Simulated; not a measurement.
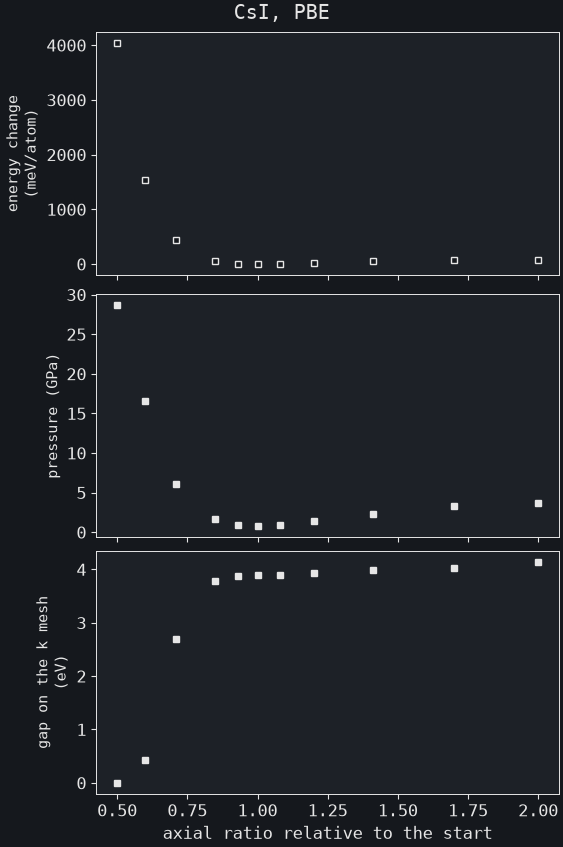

The picture above shows the energy change, pressure and gap on the k mesh against relative axial ratio for CsI, space group Pm-3m (No. 221).

Structure:
```yaml
crystal:
  lattice:
    - [4.56670, 0.00000, 0.00000]
    - [0.00000, 4.56670, 0.00000]
    - [0.00000, 0.00000, 4.56670]
  atoms:
    - { symbol: Cs, position: [0.00000, 0.00000, 0.00000] }
    - { symbol: I, position: [0.50000, 0.50000, 0.50000] }
```

Computed with an electronic-structure code: deformation of a crystal at fixed volume, lengths along the axis scaled against those across it, fractional coordinates fixed, by plane-wave density functional theory with PAW datasets, free energies less that of the undisturbed cell, pressure positive in compression; scalar-relativistic. Level: PBE, no spin polarisation.

| setting | value |
| --- | --- |
| wave cutoff | 420 eV |
| k mesh | 6×6×6 |
| occupations | Gaussian |
| smearing width | 0.05 eV |
| k shift | (0, 0, 0) (mesh steps) |
| start | as given |
| path | trigonal |
| axis direction | (0.5774, 0.5774, 0.5774) (Cartesian unit vector) |

Question: Where does the curve of the energy change have its lowest point?

Answer: The lowest computed point is at relative axial ratio 1.00 (0 meV/atom).

Question: Read off the course of the pressure.

Answer: It goes from 28.7 GPa at relative axial ratio 0.50 to 3.7 GPa at 2.00, not monotonically, with a low of 0.8 GPa at 1.00.

Question: Does the gap close anywhere in the range?

Answer: It is zero at relative axial ratio 0.50 and open elsewhere, at most 4.140 eV at 2.00.

Keep in mind: gap closes along the scan on a mesh chosen for the insulator; reference crystal is not relaxed.

Time and hardware: 11 of the runs behind this (PBE single point; inputs of 2 atoms) took 1.6 to 4 s of wall time each (median 2.5 s), on one thread of Arm Neoverse V2. Launch command: `dft run input.yaml --threads 1 --pin off --max-ram 2560MiB --backend cpu --events-out ev --progress --plain --runs-dir out`. The hosts were shared, so the times are rough. The program was a development build.
